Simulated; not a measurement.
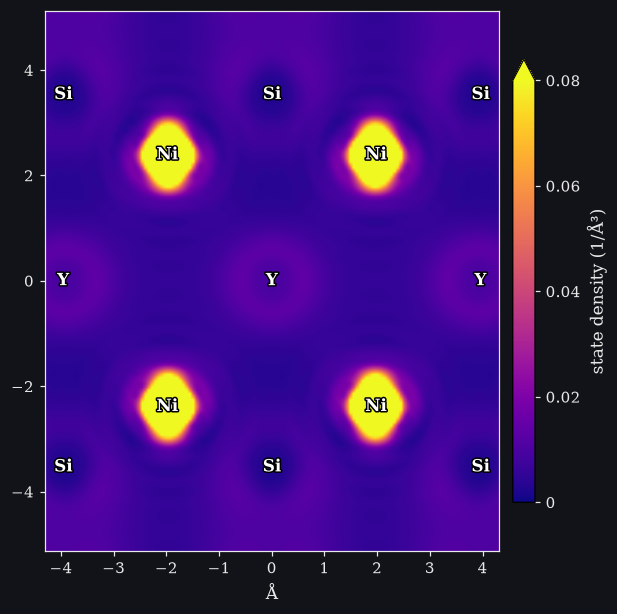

Figure. YSi2Ni2. Density of the Kohn–Sham states from −0.25 to +0.25 eV about the Fermi level (the states at the Fermi level), scaled to one electron a cell: a map on the (100) plane of the conventional cell.

Space group I4/mmm; spin-polarised.

Method: DFT r2SCAN, scalar-relativistic, plane waves, PAW.

In a PAW calculation such maps are meaningful between the atoms, not at the nuclei.

```
Y Si Ni
1.0
     3.95900    0.00000    0.00000
     0.00000    3.95900    0.00000
     0.00000    0.00000    9.55000
Y Si Ni
2 4 4
Direct
  0.00000 0.00000 0.00000
  0.50000 0.50000 0.50000
  0.00000 0.00000 0.37000
  0.50000 0.50000 0.87000
  0.50000 0.50000 0.13000
  0.00000 0.00000 0.63000
  0.00000 0.50000 0.25000
  0.50000 0.00000 0.75000
  0.50000 0.00000 0.25000
  0.00000 0.50000 0.75000
```

Question: Which atoms and orbitals make up these states?

Answer: Projected on a minimal set of atomic orbitals (Löwdin), they are Ni 3d (50 %), Y 4d (25 %) and Si 3p (25 %). In space (atomic cells sized by Bader volumes) the density divides as Ni about 60 %, Si about 25 % and Y about 15 %. Little of the density lies between the atoms' surroundings.

Cost of the run: 4.1 min on 2 threads of Intel(R) Xeon(R) Processor @ 2.50GHz (Skylake/Cascade Lake) (shared host), peak memory 1.1 GiB.
